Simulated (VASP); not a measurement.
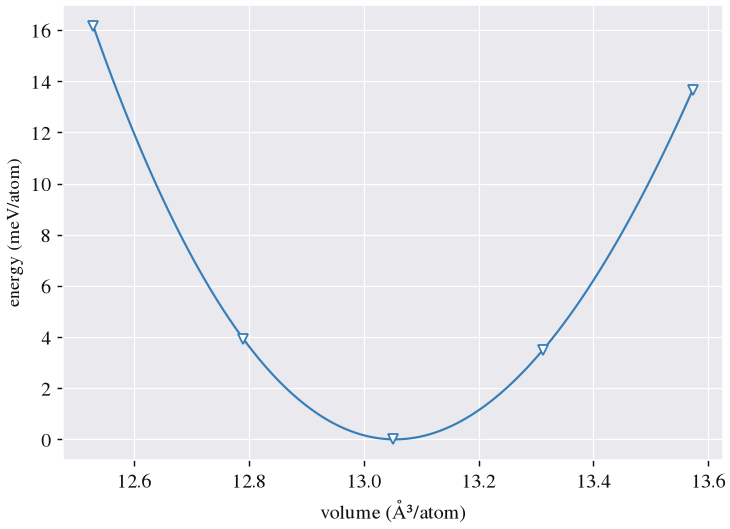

The picture above shows the energy against volume for Si₂Mo, space group P6_222 (No. 180).

Cell as given: a = 4.555 Å, b = 4.555 Å, c = 6.538 Å, α = 90.00°, β = 90.00°, γ = 120.00°; 9 atoms.

How it was computed, with VASP 6.6.1: plane-wave DFT, no spin polarisation; energies at scaled volumes of the given cell, shape and fractions fixed, counted from the fit's minimum, third-order Birch-Murnaghan fit. Level: LDA.

- k mesh: 6×6×4
- occupations: Gaussian
- smearing width: 0.02 eV
- potentials: VASP PAW LDA potentials, recommended
- wave cutoff: 520 eV

Tabulate the plotted points.

```
volume (Å³/atom)  energy (meV/atom)
           12.53              16.16
           12.79               3.94
           13.05               0.00
           13.31               3.50
           13.57              13.67
```

Limits of the calculation: the atomic fractions, and in a volume scan the shape, are frozen while scaling, which makes layered, chain and framework solids too stiff.

Run times: 6 timed runs behind this (LDA equation of state; inputs of 9 atoms) took 22 s to 2 min of wall time each (median 24 s), on 4 MPI ranks of Intel Xeon Platinum 8375C (Ice Lake). Launch command: `mpirun -np 4 vasp_std > vasp.out`. The hosts were shared, so the times are rough.
